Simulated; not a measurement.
System: AlCu₃, space group Pmmn (No. 59).

Input of the run:
```
crystal:
  lattice:
    - [4.1745393404, 0.0, 0.0]
    - [0.0, 5.1246043475, 0.0]
    - [0.0, 0.0, 4.4711138563]
  atoms:
    - { symbol: Al, position: [0.0, 0.0, 0.664523824] }
    - { symbol: Al, position: [0.5, 0.5, 0.335476176] }
    - { symbol: Cu, position: [0.0, 0.5, 0.6682312388] }
    - { symbol: Cu, position: [0.5, 0.0, 0.3317687612] }
    - { symbol: Cu, position: [0.0, 0.25103418, 0.1640011733] }
    - { symbol: Cu, position: [0.0, 0.74896582, 0.1640011733] }
    - { symbol: Cu, position: [0.5, 0.24896582, 0.8359988267] }
    - { symbol: Cu, position: [0.5, 0.75103418, 0.8359988267] }
basis:
  ecutwfc: 420
kpoints:
  mp_grid: { grid: [8, 8, 8] }
hamiltonian:
  xc: pbesol
scf:
  occupations: { method: fermi_dirac, width: 0.15 }
output:
  eigenvalues: true
phonons:
  method: dfpt
  eigenvectors: true
```

Command:
```bash
dft run input.yaml --threads 4 --pin off --max-ram 12288MiB --backend cpu --events-out ev --progress --plain --runs-dir out
```

How it was computed, with an electronic-structure code: harmonic phonon frequencies at the zone centre with atoms at rest in the given cell, without the long-range term of polar modes, the three translations left out, imaginary frequencies are negative; plane waves with PAW datasets, Γ-centred k mesh. Level: PBEsol, no spin polarisation.

wave cutoff 420 eV; k mesh 8×8×8; occupations Fermi–Dirac; smearing width 0.15 eV; pressure 0 GPa; phonon method linear response.

Describe the result: the zone-centre optical phonon frequencies (the three acoustic modes are left out).

No frequency is imaginary, so the structure is stable to these displacements (zone-boundary modes weren't tested here). The highest mode lies at 316.4 cm⁻¹.

```json
{"frequency (cm⁻¹)": "119.2"}
{"frequency (cm⁻¹)": "128.8"}
{"frequency (cm⁻¹)": "136.9"}
{"frequency (cm⁻¹)": "137.2"}
{"frequency (cm⁻¹)": "138.6"}
{"frequency (cm⁻¹)": "143.5"}
{"frequency (cm⁻¹)": "174.0"}
{"frequency (cm⁻¹)": "174.3"}
{"frequency (cm⁻¹)": "177.7"}
{"frequency (cm⁻¹)": "179.5"}
{"frequency (cm⁻¹)": "188.4"}
{"frequency (cm⁻¹)": "191.2"}
{"frequency (cm⁻¹)": "196.1"}
{"frequency (cm⁻¹)": "205.3"}
{"frequency (cm⁻¹)": "217.8"}
{"frequency (cm⁻¹)": "288.9"}
{"frequency (cm⁻¹)": "291.9"}
{"frequency (cm⁻¹)": "294.8"}
{"frequency (cm⁻¹)": "296.5"}
{"frequency (cm⁻¹)": "304.0"}
{"frequency (cm⁻¹)": "316.4"}
```

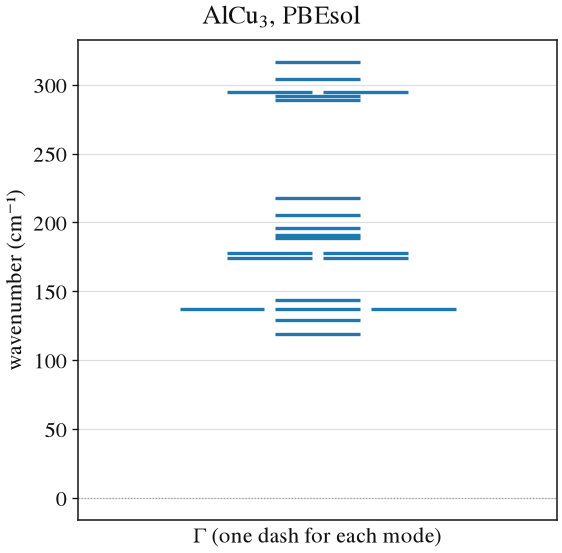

Caveats: metal sensitive to the k mesh.

Run time: the PBEsol phonon run behind this took 12 min of wall time on 4 threads of Intel Xeon at 2.5 GHz (Skylake/Cascade Lake), with a peak memory of 3.6 GiB. The host was shared, so the time is rough. The program was a development build.
